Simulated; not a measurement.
# Single-point calculation, with input and output: RbO

RbO (Immm, 4 atoms in the cell), computed with DFT PBE, scalar-relativistic, plane waves, PAW, no spin polarisation.

The structure derives from an entry of the Crystallography Open Database. Figures and captions count atoms from 1; the log counts them from 0 in places.

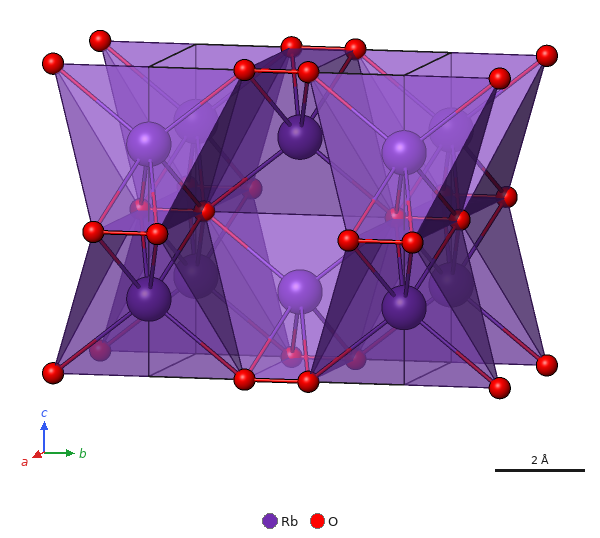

*The structure as given in the input (polyhedral view of the cell 2 times as large as that of the calculation, set on its symmetry axes, seen slightly off an axis; polyhedra are completed across the faces of the cell). An atom can appear more than once, as a periodic image.*

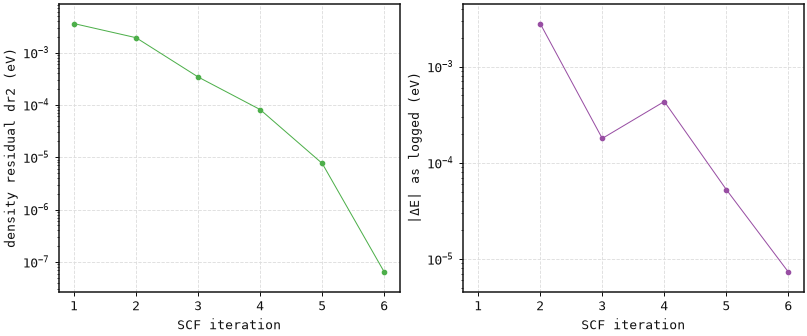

*Convergence of the self-consistent field: density residual dr2 and size of the energy change against the SCF iteration.*

The residual falls at every step.

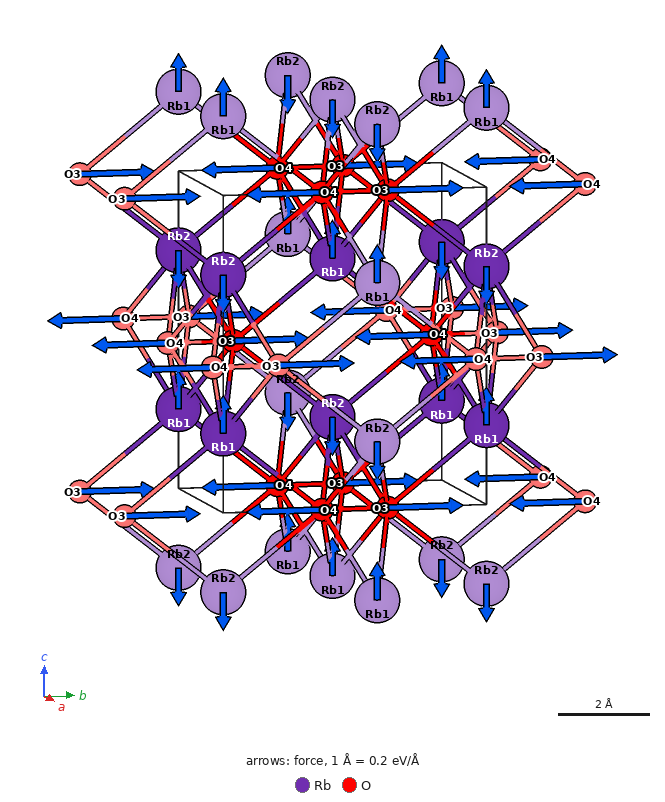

*Forces on the atoms as blue arrows (ball-and-stick view of the cell 2 times as large as that of the calculation, set on its symmetry axes, seen slightly off an axis; neighbours outside the cell are drawn fainter; atoms are numbered from 1 in the order of the input).*

The largest act on O3, O4 (0.35 eV/Å); Rb1, Rb2 (0.18 eV/Å). The geometry is not a stationary point of this energy.

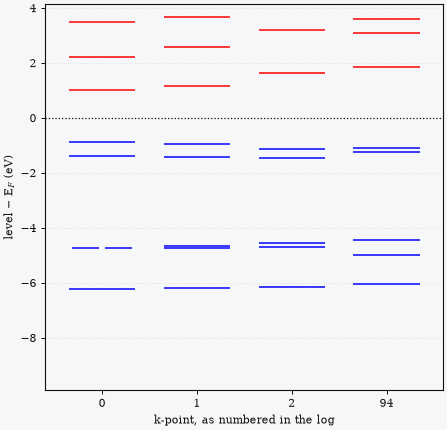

*Kohn–Sham levels near the Fermi level (dotted) at the few k-points that the log prints; levels within 0.02 eV of each other stand side by side.*

Among these points the highest filled and lowest empty levels are 1.88 eV apart; the gap on the full mesh, 1.78 eV, has an edge at a point that isn't printed.

The input and output of the run follow.

**The input**
```yaml
crystal:
  lattice:
    - [-2.1005000996, 2.9915001417, 3.5375001676]
    - [2.1005000996, -2.9915001417, 3.5375001676]
    - [2.1005000996, 2.9915001417, -3.5375001676]
  atoms:
    - { symbol: Rb, position: [0.25, 0.25, 0.0] }
    - { symbol: Rb, position: [0.75, 0.75, 0.0] }
    - { symbol: O, position: [0.625, 0.0, 0.625] }
    - { symbol: O, position: [0.375, 0.0, 0.375] }
basis:
  ecutwfc: 420
  ecutrho_ratio: 4
kpoints:
  mp_grid: { grid: [8, 8, 8] }
hamiltonian:
  xc: pbe
scf:
  occupations: { method: gaussian, width: 0.05 }
output:
  forces: true
  stress: true
  eigenvalues: true
```

Launch command:
```bash
dft run input.yaml --threads 4 --pin off --max-ram 8192MiB --backend cpu --events-out ev --progress --plain --runs-dir out
```

**The program's output**
```
Engine: dft, aarch64-unknown-linux-gnu
Pseudopotentials: kind: paw
Pseudopotential: Rb, paw, valence charge 9, recommended cutoff 420 eV (normal), Rb.paw
Pseudopotential: O, paw, valence charge 6, recommended cutoff 420 eV (normal), O.paw
Functional definition: PBE
  parameter kappa = 0.804
  parameter beta = 0.06672455060314922
  exchange = pbe_x(kappa = kappa, mu = beta*pi^2/3)
  correlation = pbe_c(beta = beta)
Crystal: 4 atoms, lattice volume = 88.914 Å³
Basis set: ecut = 420 eV, 1745 PW (Γ), exchange–correlation on 72×72×72 points (8 copies of the dense FFT grid, shifted against one another)
Bands: 19, of which v1, the nominal top of the filled ones, is band 15 counted from 1 (14 counted from 0)
Symmetry: 8 space group operations
Space group: Immm (ITA 71), of the structure as read, at distance tolerance 4.5e-5 Å
k-points: 95 of 512
Non-local potential: Rb, projectors of the file, l = 0: 3, l = 1: 2, l = 2: 2
Non-local potential: O, projectors of the file, l = 0: 2, l = 1: 2, l = 2: 1
PAW form: soft (Blöchl's): semilocal exchange-correlation on the pseudo side does not see the compensation charge
PAW one-centre angular grid: Rb, 110 points (default); XC on 64 Gauss nodes
PAW one-centre angular grid: O, 110 points (default); XC on 64 Gauss nodes
Initial density: superposition of atomic densities (neutral atoms: chi_scale 0, normalization atom), corrected by the library's trained network
Initial wavefunctions: pseudopotential atomic-orbital guess
Functional: x = pbe(κ = 0.804, μ = 0.2195149727645171), c = pbe(β = 0.06672455060314922)
SCF iter   1: F=—  HF=-7668.545574 eV  |F-HF|=—  |Δ(HF+E_count)|=         —  Δρ=2.52e-3  dr2=3.57e-3  ethr=1.77e-3  ⟨swp⟩=6.3  Hψ=10536  notcnv=0
preconditioner: auto → none  [insulator: Δε(μ)=1.763 eV  Ē_g=13.125 eV  σ=0.050 eV  W_gap=1.00  n_scr=16 (ndim 8)  ℏωp=20.1 eV  f_vac=0.119  D(μ)=0.00/eV (n_scr^D=0)  ε∞_Penn≈3.3]
SCF iter   2: F=—  HF=-7668.548365 eV  |F-HF|=—  |Δ(HF+E_count)|=   2.79e-3  Δρ=1.66e-3  dr2=1.92e-3  ethr=1.19e-5  ⟨swp⟩=2.9  Hψ=4367  notcnv=0
SCF iter   3: F=—  HF=-7668.548544 eV  |F-HF|=—  |Δ(HF+E_count)|=   1.79e-4  Δρ=8.14e-4  dr2=3.41e-4  ethr=6.42e-6  ⟨swp⟩=2.0  Hψ=2939  notcnv=0
SCF iter   4: F=—  HF=-7668.548977 eV  |F-HF|=—  |Δ(HF+E_count)|=   4.33e-4  Δρ=3.35e-4  dr2=8.13e-5  ethr=1.14e-6  ⟨swp⟩=2.2  Hψ=2743  notcnv=0
SCF iter   5: F=—  HF=-7668.549029 eV  |F-HF|=—  |Δ(HF+E_count)|=   5.26e-5  Δρ=8.55e-5  dr2=7.61e-6  ethr=2.71e-7  ⟨swp⟩=2.0  Hψ=2836  notcnv=0
SCF iter   6: F=-7668.549037 eV  HF=-7668.549037 eV  |F-HF|=2.31e-7  |Δ(HF+E_count)|=   7.32e-6  Δρ=8.91e-6  dr2=6.39e-8  ethr=3.33e-10  ⟨swp⟩=6.1  Hψ=12008  notcnv=0
SCF 1 converged in 6 iterations: F = -7668.549037 eV  dr2 = 6.39e-8
  greatest PAW one-centre occupation: 0.973 electrons in one spin orbital (limit 2), on the Rb atom at site 1 (counted from 0), in its partial waves of l = 0
SCF converged after 6 iterations
Free energy (F): -7668.549037 eV
Harris-Foulkes:  -7668.549037 eV  (|F-HF|=2.31e-7)
Internal energy: -7668.549037 eV  (E = F + TS)
E sigma→0 (E₀):  -7668.549037 eV
Fermi energy:    6.864815 eV
--- Per-component energies (eV) ---
  E_band       = -156.241182
  E_kinetic    = 735.637604
  E_local      = -1939.652143  (includes V_loc(G=0)·N_el)
  E_nonlocal   = 442.540420
  E_hartree    = 606.608334
  E_xc         = -410.714349
  E_vxc        = -464.688100  (∫ρ·V_xc dr)
  E_paw        = -5550.490328  (= ΣΔE_a)
  E_vpaw       = -143.299999  (= ΣTr[D̂ρ^β])
  E_aug_tail   = 0.004769  (compensation charges beyond the density's cutoff)
  E_ewald      = -1552.483344
  E_smearing   = -0.000000  (= −TS)
  E_closure    = -0.000000  (closes the sum)
  Σ components = -7668.549037   (vs F -7668.549037, Δ=0.00e0)
--- Forces (eV/Å), atoms counted from 1 ---
  atom   1  Rb     0.00000000     0.00000000     0.17513580
  atom   2  Rb    -0.00000000    -0.00000000    -0.17513580
  atom   3  O     -0.00000000     0.34876059    -0.00000000
  atom   4  O      0.00000000    -0.34876059     0.00000000
  max |Σ_I F_I| component: 2.60e-17 eV/Å
--- Stress (GPa, compression-positive) ---
        0.676480      -0.000000      -0.000000
       -0.000000       2.248465       0.000000
       -0.000000       0.000000       0.796760
  P = ⅓ Tr σ = 1.2406 GPa (12.406 kbar)
--- Band table (eV; the first three rows and the last of 95) ---
  k-point 0: bands = ["-20.9994", "-20.7203", "-14.3384", "-8.3624", "-5.4684", "-5.4154", "-4.9900", "-4.7796", "-4.6601", "-4.5267", "0.6403", "2.1148", "2.1336", "5.4657", "5.9775", "7.8617", "9.0904", "10.3347", "11.4776"]
  k-point 1: bands = ["-20.9827", "-20.7286", "-14.3529", "-8.3685", "-5.4328", "-5.4084", "-5.0097", "-4.8282", "-4.6330", "-4.6000", "0.6559", "2.1221", "2.1904", "5.4501", "5.9102", "8.0339", "9.4278", "10.5303", "11.6729"]
  k-point 2: bands = ["-20.9420", "-20.7486", "-14.3886", "-8.3833", "-5.4717", "-5.3861", "-5.0460", "-4.9120", "-4.6651", "-4.5723", "0.7007", "2.1479", "2.3116", "5.4132", "5.7244", "8.4771", "10.0475", "11.0269", "11.3170"]
  k-point 94: bands = ["-20.8655", "-20.8260", "-14.4376", "-8.6483", "-5.5070", "-5.2404", "-5.0808", "-4.6025", "-4.4340", "-4.4322", "0.8044", "1.8730", "2.4180", "5.6109", "5.7749", "8.7078", "9.9631", "10.4718", "11.0399"]
```

**Results in brief**

```tsv
quantity	value
outcome	converged
space group (tolerance 0.01 Å)	Immm (71)
electrons treated	30
free energy	−7668.5490 eV
Fermi energy	6.865 eV
gap on the k-point mesh	1.78 eV
pressure	1.24 GPa
largest force (length of the vector)	0.349 eV/Å
hardware	4 threads of Arm Neoverse V2, 24 GiB of memory available, shared host
wall time	1.9 s (CPU time 7.1 s)
peak memory	0.43 GiB
```
